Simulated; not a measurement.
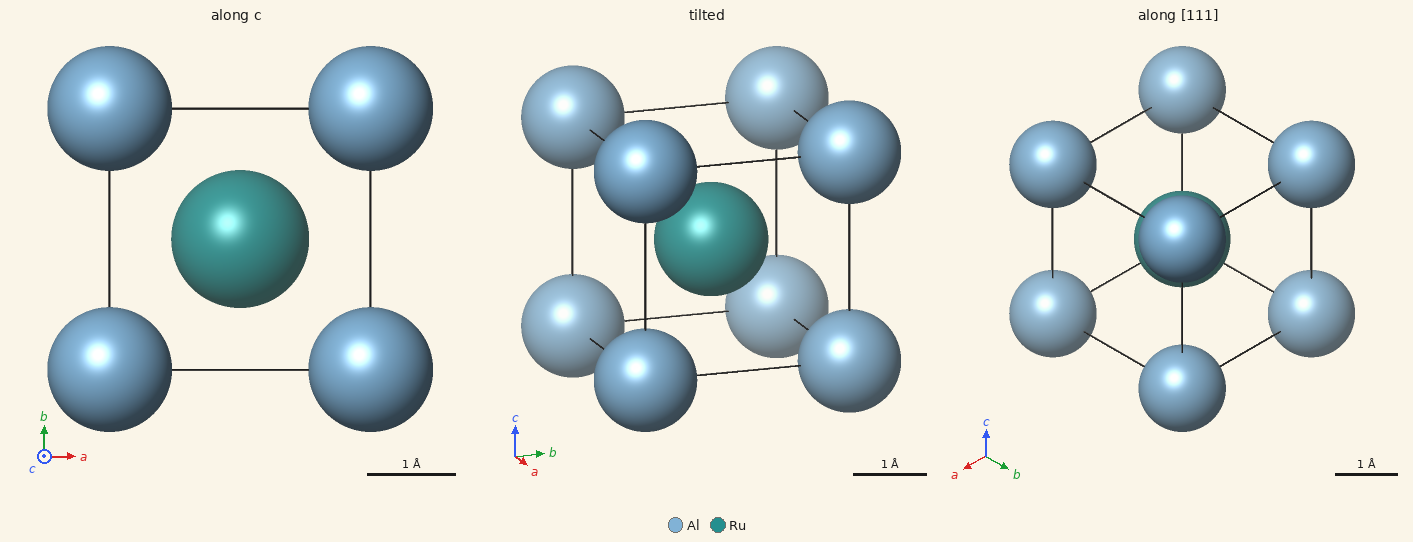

The image is a spheres-only drawing of a crystal, viewed along the c axis, slightly off an axis and along [111]. The frame is the conventional unit cell; atoms at its boundary are shown with their periodic copies.

Cell parameters: a = 2.98 Å, b = 2.98 Å, c = 2.98 Å, α = 90.00°, β = 90.00°, γ = 90.00°.

What is the formula unit?

AlRu. The cell holds 1 Al, 1 Ru, counting shared atoms by their share.

What is the Hermann-Mauguin symbol of the space group?

Pm-3m (No. 221), with Al on 1a and Ru on 1b.

Which textbook structure type do you recognise?

Caesium chloride (CsCl, B2) type.

Provenance: a structure listed in the Materials Project. Earlier steps of the study, as a rule a relaxation of our own, may have changed the cell and positions, so they can lie some per cent off the listed ones. It went into a calculation with the program.

A run of the r2SCAN single point behind this (2 atoms in its input) took 10 s of wall time on one thread of Arm Neoverse V1, with a peak memory of 0.42 GiB. The host was shared, so the time is rough. The program was a development build.
